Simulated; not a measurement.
Geometry relaxation, with input and output: BN (part 2 of 2)

Continued. System: BN (Fmm2, 8 atoms in the cell). Method: DFT r2SCAN, scalar-relativistic, plane waves, PAW, no spin polarisation; cutoff 500 eV, 10×4×6 k-mesh, Gaussian smearing of 0.02 eV. The structure derives from a Materials Project entry. It belongs to a series of runs on one base structure; here: biaxial strain in the a-b plane, c and atoms relaxed: -4.5 %.

Geometry of the input (Å; fractional positions):
```
2.3890  0.0000  0.0000
0.0000  6.6514  0.0000
0.0000  0.0000  4.4458
B  0.5000  0.0000  0.4988
B  0.5000  0.5000  -0.0012
B  0.0000  0.0000  -0.0012
B  0.0000  0.5000  0.4988
N  0.5000  0.0000  0.1679
N  0.5000  0.5000  0.6679
N  0.0000  0.0000  0.6679
N  0.0000  0.5000  0.1679
```

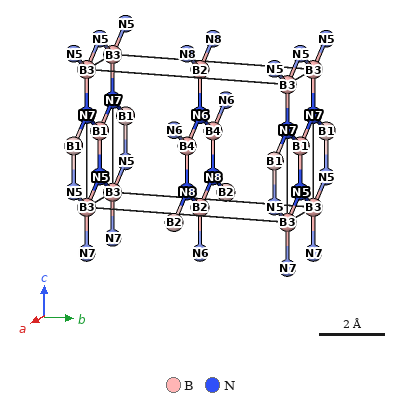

The geometry at step 2 of the log (ball-and-stick view of the cell of the calculation, seen slightly off an axis; neighbours outside the cell are drawn fainter; atoms are numbered from 1 in the order of the input).

**What the program printed, continued**
```
relax step   4: F+E_penalty+E_count = -2176.04660440 eV  Δ(F+E_penalty+E_count) = -2.837e-3 eV  max|allowed force component| = 7.861e-3 eV/Å  Δτ_max = 0.0020 Å  P = +14.898 GPa  Ω = 69.489 Å³  energy of the carried Pulay correction = +3.795e-4 eV  fix = [a, b, gamma]  reactions: a +43.478, b +1.445 GPa  (4 SCF iters, dr2 threshold 8.00e-7 eV, accepted)
Crystal: 8 atoms, lattice volume = 69.472 Å³
iter 1 solved again at ethr=1.51e-8 eV; its pass at ethr=3.10e-3 eV (dr2=4.84e-6 eV) is discarded
SCF iter   1: F=—  HF=-2176.046626 eV  |F-HF|=—  |Δ(HF+E_count)|=         —  Δρ=9.82e-5  dr2=5.07e-6  dr2_τ=4.02e-6  ethr=1.51e-8  ⟨swp⟩=2.2  Hψ=8488  notcnv=0
preconditioner: auto → none  [insulator: Δε(μ)=3.750 eV  Ē_g=17.236 eV  σ=0.020 eV  W_gap=1.00  n_scr=14 (ndim 8)  ℏωp=25.2 eV  f_vac=0.002  D(μ)=0.00/eV (n_scr^D=0)  ε∞_Penn≈3.1]
SCF iter   2: F=—  HF=-2176.046626 eV  |F-HF|=—  |Δ(HF+E_count)|=   3.41e-7  Δρ=4.37e-5  dr2=5.28e-7  dr2_τ=1.06e-7  ethr=1.51e-8  ⟨swp⟩=2.3  Hψ=2749  notcnv=0
SCF iter   3: F=-2176.046626 eV  HF=-2176.046626 eV  |F-HF|=6.80e-9  |Δ(HF+E_count)|=   7.76e-8  Δρ=1.45e-5  dr2=6.44e-8  dr2_τ=1.75e-8  ethr=4.15e-10  ⟨swp⟩=6.2  Hψ=7379  notcnv=0
SCF 5 converged in 3 iterations: F = -2176.046626 eV  dr2 = 6.44e-8
relax step   5: F+E_penalty+E_count = -2176.04662619 eV  Δ(F+E_penalty+E_count) = -2.179e-5 eV  max|allowed force component| = 4.198e-4 eV/Å  Δτ_max = 0.0001 Å  P = +15.003 GPa  Ω = 69.472 Å³  energy of the carried Pulay correction = +3.851e-4 eV  fix = [a, b, gamma]  reactions: a +43.566, b +1.444 GPa  (3 SCF iters, dr2 threshold 1.33e-7 eV, accepted)
Basis set: ecut = 500 eV, 1759 PW (Γ), exchange–correlation on 72×200×128 points (64 copies of the dense FFT grid, shifted against one another)
Initial wavefunctions: pseudopotential atomic-orbital guess (no wavefunctions were taken with the density)
iter 1 solved again at ethr=3.43e-8 eV; its pass at ethr=3.10e-3 eV (dr2=1.10e-5 eV) is discarded
SCF iter   1: F=—  HF=-2176.046188 eV  |F-HF|=—  |Δ(HF+E_count)|=         —  Δρ=4.84e-5  dr2=1.91e-7  dr2_τ=6.43e-7  ethr=3.43e-8  ⟨swp⟩=3.4  Hψ=14355  notcnv=0
SCF iter   2: F=—  HF=-2176.046189 eV  |F-HF|=—  |Δ(HF+E_count)|=   7.47e-7  Δρ=2.44e-5  dr2=4.38e-8  dr2_τ=5.69e-8  ethr=5.98e-10  ⟨swp⟩=2.0  Hψ=2853  notcnv=0
SCF iter   3: F=—  HF=-2176.046189 eV  |F-HF|=—  |Δ(HF+E_count)|=   1.77e-7  Δρ=6.27e-6  dr2=7.93e-9  dr2_τ=2.80e-9  ethr=1.37e-10  ⟨swp⟩=2.0  Hψ=2704  notcnv=0
SCF iter   4: F=—  HF=-2176.046189 eV  |F-HF|=—  |Δ(HF+E_count)|=   9.36e-9  Δρ=5.78e-7  dr2=6.02e-11  dr2_τ=1.42e-11  ethr=2.48e-11  ⟨swp⟩=2.0  Hψ=2880  notcnv=0
SCF iter   5: F=-2176.046189 eV  HF=-2176.046189 eV  |F-HF|=0.00e0  |Δ(HF+E_count)|=  8.28e-11  Δρ=6.11e-8  dr2=6.79e-13  dr2_τ=1.82e-13  ethr=1.00e-12  ⟨swp⟩=6.2  Hψ=7277  notcnv=0
SCF 6 converged in 5 iterations: F = -2176.046189 eV  dr2 = 6.79e-13
relax step   6: F+E_penalty+E_count = -2176.04618900 eV  Δ(F+E_penalty+E_count) = +4.372e-4 eV  max|allowed force component| = 5.525e-4 eV/Å  Δτ_max = 0.0000 Å  P = +15.009 GPa  Ω = 69.472 Å³  fix = [a, b, gamma]  reactions: a +43.575, b +1.443 GPa  stress off target by 9.63e-3 GPa on what of the cell is left free  SCF on the basis re-selected at this cell (its energy is not comparable with the rows above)  (5 SCF iters)
basis re-selected at this cell: Δ(F+E_penalty+E_count) = +4.372e-4 eV, ΔP = +0.006 GPa vs the last step (what re-selecting the basis moved, of the pressure what is left beyond the Pulay correction that the steps carried, after the strain that the cell walked since its last selection, with what the two solves' SCF thresholds leave and, on support functions, any second-order correction that the steps lacked; it is no measure of the basis error at this ecutwfc). The dense FFT grid was sized anew with the basis: this SCF ran on 18×50×32 points, the steps before it on 18×50×36, so part of this shift can come from that change (see relax.cell in the input reference). This SCF's stress stands 9.63e-3 GPa from its target on what of the cell is left free (relax.cell.stress_tol is 1.50e-2 GPa) and its largest allowed force component is 5.52e-4 eV/Å (relax.f_tol is 8.00e-3 eV/Å): within both
SCF converged after 5 iterations
Free energy (F): -2176.046189 eV
Harris-Foulkes:  -2176.046189 eV  (|F-HF|=0.00e0)
Internal energy: -2176.046189 eV  (E = F + TS)
E sigma→0 (E₀):  -2176.046189 eV
Fermi energy:    6.930850 eV
--- Per-component energies (eV) ---
  E_band       = -89.223542
  E_kinetic    = 746.442448
  E_local      = -1412.443198  (includes V_loc(G=0)·N_el)
  E_nonlocal   = 230.921206
  E_hartree    = 460.684681
  E_xc         = -366.860675
  E_vxc        = -508.856593  (∫ρ·V_xc dr)
  E_paw        = -840.792508  (= ΣΔE_a)
  E_vpaw       = -95.724249  (= ΣTr[D̂ρ^β])
  E_aug_tail   = 0.000077  (compensation charges beyond the density's cutoff)
  E_vtau       = 29.067391  (kinetic-family band-sum trace: ∫τ·v_τ [+ j·A + Jᵃ·Aᵃ] dr)
  E_ewald      = -993.806194
  E_core_change = -0.192027  (= ΣΔE_core)
  E_smearing   = -0.000000  (= −TS)
  E_closure    = 0.000000  (closes the sum)
  Σ components = -2176.046189   (vs F -2176.046189, Δ=0.00e0)
--- Forces (eV/Å), atoms counted from 1 ---
  atom   1  B     -0.00000000    -0.00000000     0.00053849
  atom   2  B      0.00000000    -0.00000000     0.00053849
  atom   3  B      0.00000000    -0.00000000     0.00053849
  atom   4  B      0.00000000    -0.00000000     0.00053849
  atom   5  N      0.00000000     0.00000000    -0.00056643
  atom   6  N     -0.00000000    -0.00000000    -0.00056643
  atom   7  N     -0.00000000    -0.00000000    -0.00056643
  atom   8  N     -0.00000000    -0.00000000    -0.00056643
  max |Σ_I F_I| component: 1.12e-4 eV/Å
--- Stress (GPa, compression-positive) ---
       43.575335       0.000000       0.000000
        0.000000       1.442881       0.000000
        0.000000       0.000000       0.009627
  P = ⅓ Tr σ = 15.0093 GPa (150.093 kbar)
--- Band table (eV; the first three rows and the last of 72) ---
  k-point 0: bands = ["-14.3415", "-14.0619", "-11.2104", "-11.0521", "-4.9697", "-4.6976", "-1.8627", "0.2471", "1.1877", "1.2440", "2.9282", "3.1401", "3.1627", "3.9501", "3.9858", "4.2445", "8.8056", "10.3762", "11.5700", "15.9566", "16.1307", "16.9631", "17.1194", "17.4543"]
  k-point 1: bands = ["-14.2042", "-13.9286", "-11.5734", "-11.3951", "-4.3656", "-4.1162", "-1.6703", "0.4221", "1.3304", "1.3860", "2.2756", "2.5019", "2.5556", "3.7004", "3.7387", "3.7773", "9.7268", "10.6406", "12.2816", "15.1423", "15.8388", "17.3631", "17.3813", "17.5065"]
  k-point 2: bands = ["-13.8003", "-13.5369", "-12.3551", "-12.1419", "-2.8835", "-2.6781", "-1.1002", "0.9341", "0.9367", "1.0178", "1.0429", "1.7420", "1.7953", "2.7777", "3.0864", "3.1303", "11.3328", "11.7127", "13.6550", "13.9747", "15.2617", "17.6512", "17.8671", "17.8732"]
  k-point 71: bands = ["-10.6831", "-10.6831", "-10.6831", "-10.6831", "-4.5640", "-4.5640", "-4.5640", "-4.5640", "0.1423", "0.1423", "0.1423", "0.1423", "3.9963", "3.9963", "3.9963", "3.9963", "10.3514", "10.3514", "10.3514", "10.3514", "15.4930", "15.4930", "15.4930", "15.4930"]
--- Relaxed structure (5 steps of the walk, 5 accepted, 1 SCFs on fresh bases) ---
  F+E_penalty+E_count = -2176.04618900 eV   max|allowed force component| = 5.525e-4 eV/Å   (the final SCF, on the basis selected at the relaxed cell)
  cell:  # Å, volume = 69.4723 Å³
    - [2.3890246829, -6.971925323505925e-129, 6.678072018920745e-34]
    - [-1.9410986029660963e-128, 6.6514373853, -4.841888054943098e-36]
    - [1.2427338875063894e-33, -3.2362861653812224e-36, 4.3719517998383335]
  atoms:
    - { symbol: B, position: [0.5, -1.4138229471063658e-37, 0.49803291021135954] }
    - { symbol: B, position: [0.5, 0.5000000000000001, -0.001967089788640401] }
    - { symbol: B, position: [-1.6704779438076223e-52, 8.48293768263819e-38, -0.001967089788640401] }
    - { symbol: B, position: [4.276423536147513e-50, 0.5000000000000001, 0.49803291021135954] }
    - { symbol: N, position: [0.5, 8.482937682638189e-38, 0.1686670797886404] }
    - { symbol: N, position: [0.5, 0.5000000000000001, 0.6686670797886404] }
    - { symbol: N, position: [4.276423536147513e-50, 8.482937682638184e-38, 0.6686670797886404] }
    - { symbol: N, position: [0.0, 0.5000000000000001, 0.16866707978864043] }
```

**Trajectory as extended XYZ (Å, eV, eV/Å), 6 frames, from step=1 to step=6**
```
8
Lattice="2.3890 0.0000 0.0000 0.0000 6.6514 0.0000 0.0000 0.0000 4.4458" Properties=species:S:1:pos:R:3:forces:R:3 step=1 energy=-2175.97843 pressure_GPa=8.54
B     1.1945    0.0000    2.2174    0.0000   0.0000  -0.3907
B     1.1945    3.3257   -0.0055    0.0000   0.0000  -0.3907
B     0.0000    0.0000   -0.0055    0.0000   0.0000  -0.3907
B     0.0000    3.3257    2.2174    0.0000   0.0000  -0.3907
N     1.1945    0.0000    0.7466    0.0000   0.0000   0.3907
N     1.1945    3.3257    2.9695    0.0000   0.0000   0.3907
N     0.0000    0.0000    2.9695    0.0000   0.0000   0.3907
N     0.0000    3.3257    0.7466    0.0000   0.0000   0.3907
8
Lattice="2.3890 0.0000 0.0000 0.0000 6.6514 0.0000 0.0000 0.0000 4.3966" Properties=species:S:1:pos:R:3:forces:R:3 step=2 energy=-2176.03583 pressure_GPa=12.86
B     1.1945    0.0000    2.1924    0.0000   0.0000  -0.2916
B     1.1945    3.3257   -0.0059    0.0000   0.0000  -0.2916
B     0.0000    0.0000   -0.0059    0.0000   0.0000  -0.2916
B     0.0000    3.3257    2.1924    0.0000   0.0000  -0.2916
N     1.1945    0.0000    0.7388    0.0000   0.0000   0.2916
N     1.1945    3.3257    2.9371    0.0000   0.0000   0.2916
N     0.0000    0.0000    2.9371    0.0000   0.0000   0.2916
N     0.0000    3.3257    0.7388    0.0000   0.0000   0.2916
8
Lattice="2.3890 0.0000 0.0000 0.0000 6.6514 0.0000 0.0000 0.0000 4.3836" Properties=species:S:1:pos:R:3:forces:R:3 step=3 energy=-2176.04377 pressure_GPa=13.79
B     1.1945    0.0000    2.1811    0.0000   0.0000   0.1706
B     1.1945    3.3257   -0.0107    0.0000   0.0000   0.1706
B     0.0000    0.0000   -0.0107    0.0000   0.0000   0.1706
B     0.0000    3.3257    2.1811    0.0000   0.0000   0.1706
N     1.1945    0.0000    0.7415    0.0000   0.0000  -0.1706
N     1.1945    3.3257    2.9333    0.0000   0.0000  -0.1706
N     0.0000    0.0000    2.9333    0.0000   0.0000  -0.1706
N     0.0000    3.3257    0.7415    0.0000   0.0000  -0.1706
8
Lattice="2.3890 0.0000 0.0000 0.0000 6.6514 0.0000 0.0000 0.0000 4.3730" Properties=species:S:1:pos:R:3:forces:R:3 step=4 energy=-2176.04660 pressure_GPa=14.90
B     1.1945    0.0000    2.1778    0.0000   0.0000   0.0079
B     1.1945    3.3257   -0.0087    0.0000   0.0000   0.0079
B     0.0000    0.0000   -0.0087    0.0000   0.0000   0.0079
B     0.0000    3.3257    2.1778    0.0000   0.0000   0.0079
N     1.1945    0.0000    0.7377    0.0000   0.0000  -0.0078
N     1.1945    3.3257    2.9242    0.0000   0.0000  -0.0078
N     0.0000    0.0000    2.9242    0.0000   0.0000  -0.0078
N     0.0000    3.3257    0.7377    0.0000   0.0000  -0.0078
8
Lattice="2.3890 0.0000 0.0000 0.0000 6.6514 0.0000 0.0000 0.0000 4.3720" Properties=species:S:1:pos:R:3:forces:R:3 step=5 energy=-2176.04663 pressure_GPa=15.00
B     1.1945    0.0000    2.1774    0.0000   0.0000   0.0004
B     1.1945    3.3257   -0.0086    0.0000   0.0000   0.0004
B     0.0000    0.0000   -0.0086    0.0000   0.0000   0.0004
B     0.0000    3.3257    2.1774    0.0000   0.0000   0.0004
N     1.1945    0.0000    0.7374    0.0000   0.0000  -0.0004
N     1.1945    3.3257    2.9234    0.0000   0.0000  -0.0004
N     0.0000    0.0000    2.9234    0.0000   0.0000  -0.0004
N     0.0000    3.3257    0.7374    0.0000   0.0000  -0.0004
8
Lattice="2.3890 0.0000 0.0000 0.0000 6.6514 0.0000 0.0000 0.0000 4.3720" Properties=species:S:1:pos:R:3:forces:R:3 step=6 energy=-2176.04619 pressure_GPa=15.01
B     1.1945    0.0000    2.1774    0.0000   0.0000   0.0005
B     1.1945    3.3257   -0.0086    0.0000   0.0000   0.0005
B     0.0000    0.0000   -0.0086    0.0000   0.0000   0.0005
B     0.0000    3.3257    2.1774    0.0000   0.0000   0.0005
N     1.1945    0.0000    0.7374    0.0000   0.0000  -0.0006
N     1.1945    3.3257    2.9234    0.0000   0.0000  -0.0006
N     0.0000    0.0000    2.9234    0.0000   0.0000  -0.0006
N     0.0000    3.3257    0.7374    0.0000   0.0000  -0.0006
```

**Key numbers**

- outcome: converged
- space group (tolerance 0.01 Å): Fmm2 (42)
- electrons treated: 32
- free energy: −2176.0462 eV
- Fermi energy: 6.931 eV
- gap on the k-point mesh: 3.75 eV
- pressure: 15.01 GPa
- final volume: 69.47 Å³
- largest force (length of the vector) at the end: 0.001 eV/Å
- final cell: a = 2.389 Å, b = 6.651 Å, c = 4.372 Å, α = 90.00°, β = 90.00°, γ = 90.00°
- hardware: 1 thread of an x86-64 CPU, shared host
- wall time: 93 s
- peak memory: 0.6 GiB
